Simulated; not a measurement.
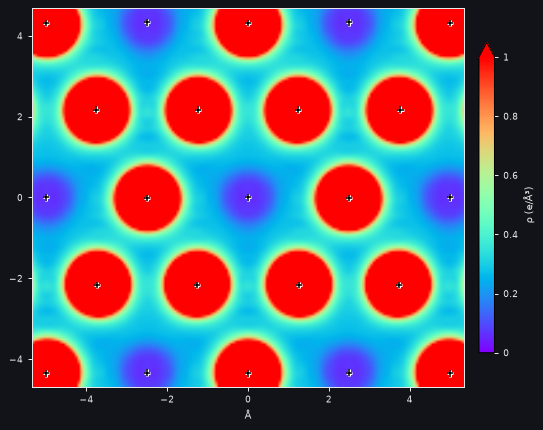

The valence pseudo-density on a plane through atoms (crosses mark nuclei in the plane).

All numbers below come from an electronic-structure code, DFT PBEsol, scalar-relativistic, plane waves, PAW.

Candidates:
A. Fe9Co7, a = 5.61 Å, b = 5.61 Å, c = 5.61 Å, α = 90.00°, β = 90.00°, γ = 90.00°. Space group Pm-3m; a structure from a database of computed crystals, not necessarily the ambient phase; spin-polarised.
B. ReB2, a = 2.92 Å, b = 2.92 Å, c = 7.51 Å, α = 90.00°, β = 90.00°, γ = 120.00°. Space group P6₃/mmc; changed on purpose from its base cell (volume × 1.03, shape and atoms relaxed); computed pressure about −10 GPa in this cell; computed without spin polarisation.
C. AlNi3, a = 5.00 Å, b = 4.03 Å, c = 8.67 Å, α = 90.00°, β = 90.00°, γ = 90.00°. Space group P6₃/mmc; a structure from a database of computed crystals, not necessarily the ambient phase; spin-polarised.

Which system is this?

Answer. Candidate C: AlNi3 on the (010) plane of the calculation cell, which holds Al and Ni. Ni–Ni (2.47 Å): ρ at the midpoint is about 0.34 e/Å³. Al–Ni (2.50 Å): ρ at the midpoint is about 0.31 e/Å³.

Cost: 3 timed runs behind this (inputs of 6 to 16 atoms) needed 7 s to 2.8 min of wall time each, on 2 to 4 threads of Intel Xeon 6975P-C (Granite Rapids). The hosts were shared, and the program was a development build.
